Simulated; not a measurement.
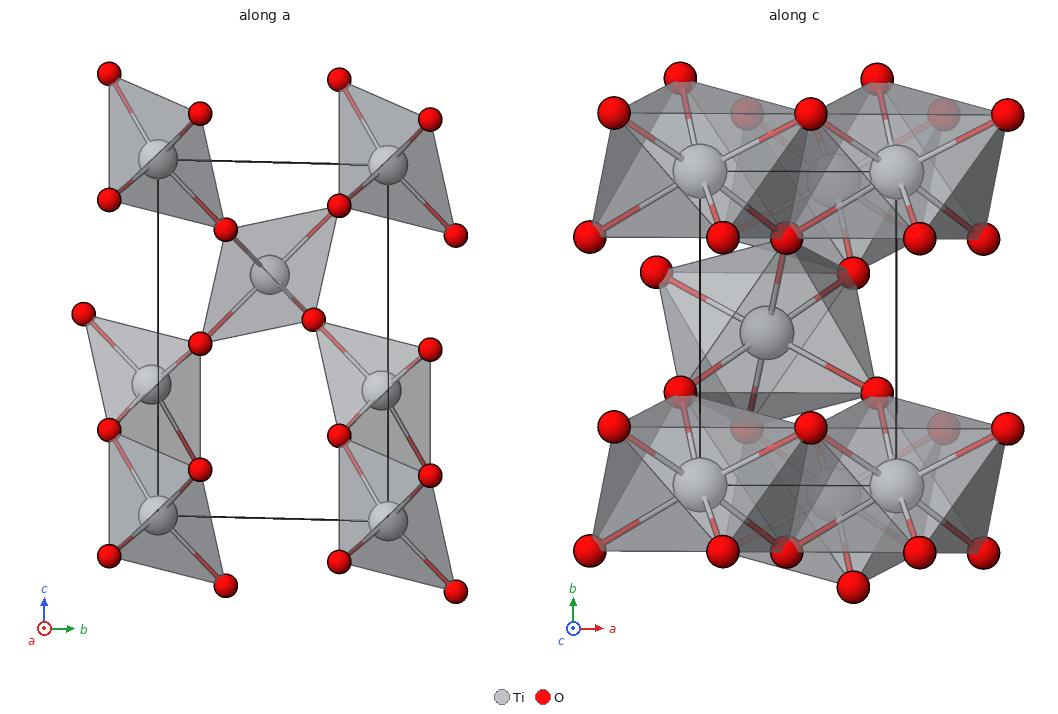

The image is a polyhedral drawing of a crystal, viewed along the a axis and along the c axis. The box is the unit cell; atoms on or close to its faces, edges and corners are drawn wherever they repeat. Some atoms of the next cells are drawn as well.

TiO2, a = 3.01 Å, b = 4.71 Å, c = 7.43 Å, α = 91.42°, β = 101.13°, γ = 90.01°.

The calculation used an electronic-structure code, DFT PBE+U, scalar-relativistic, plane waves, PAW, with a basis cut at 420 eV, k-points about 0.27 Å⁻¹ apart, Gaussian smearing of 0.02 eV, U_eff = 4.00 eV on Ti d, no spin polarisation.

Is the electronic structure metallic or gapped?

A semiconductor at this level, with a gap of 2.67 eV on the k-mesh (the true edges may lie between mesh points, so the gap can be somewhat smaller).

Provenance: a structure listed in the Materials Project. It was relaxed with the program, DFT PBE+U, scalar-relativistic, plane waves, PAW under a constraint or pressure on the cell, so some stress remains.

Cost: the PBE+U cell relaxation behind this (9 atoms in its input) took 5.2 min (wall time) on 2 threads of Arm Neoverse V1, with a peak memory of 1.5 GiB. The host was shared, so the time is rough. The program was a development build.
